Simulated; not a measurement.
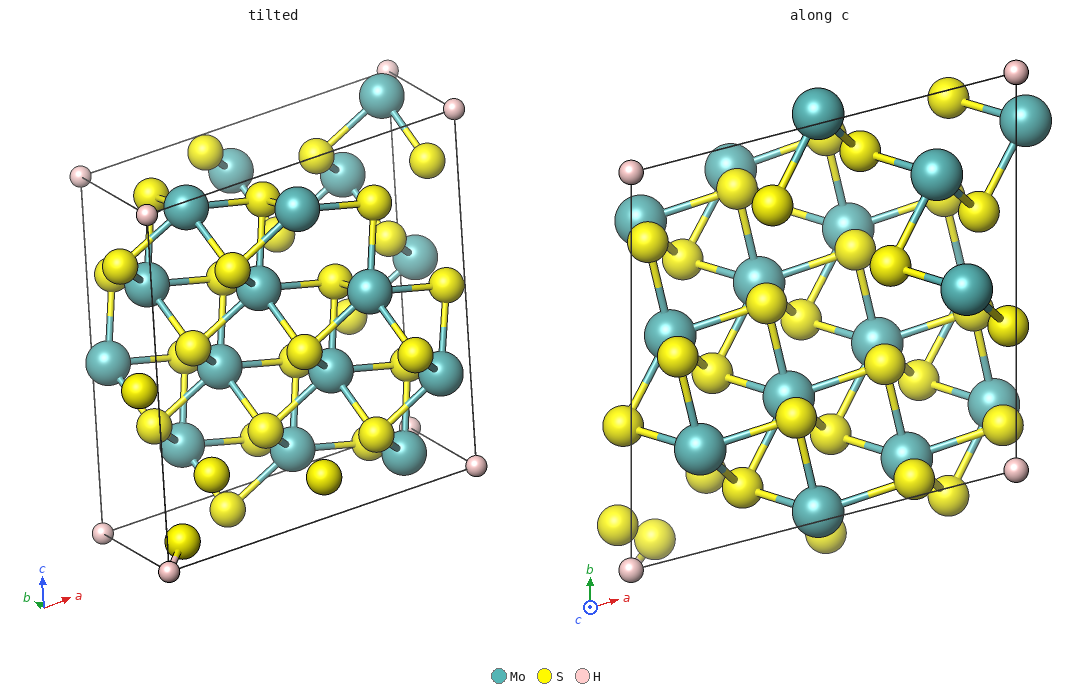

View slightly off an axis and along the c axis, drawn as a ball-and-stick model. The simulation cell is drawn as a box. Cell: a = 9.965 Å, b = 9.965 Å, c = 9.965 Å, α = 70.38°, β = 70.38°, γ = 70.38°.

- Its composition is Mo13HS26.
- The cell has no symmetry but its translations (space group P1).
- With Z = 1, the cell contains 13 Mo, 1 H, 26 S.
- Mo is coordinated by six S in a trigonal prismatic arrangement at about 2.4 Å. H is linked to one S at about 1.4 Å. Some metal-metal contacts may not be counted.
- The contacts within bonding distance build Mo13HS26 layers parallel to (111).

The starting point was a structure listed in the Materials Project, repeated into a supercell with a point defect put in. The atoms were relaxed in a fixed cell with the program, DFT PBE, scalar-relativistic, plane waves, PAW.

The PBE relaxation behind this (40 atoms in its input) needed 3 min (wall time) on 4 threads of Intel Xeon 6975P-C (Granite Rapids), with a peak memory of 3.3 GiB. The host was shared, so the time is rough. The program was a development build.
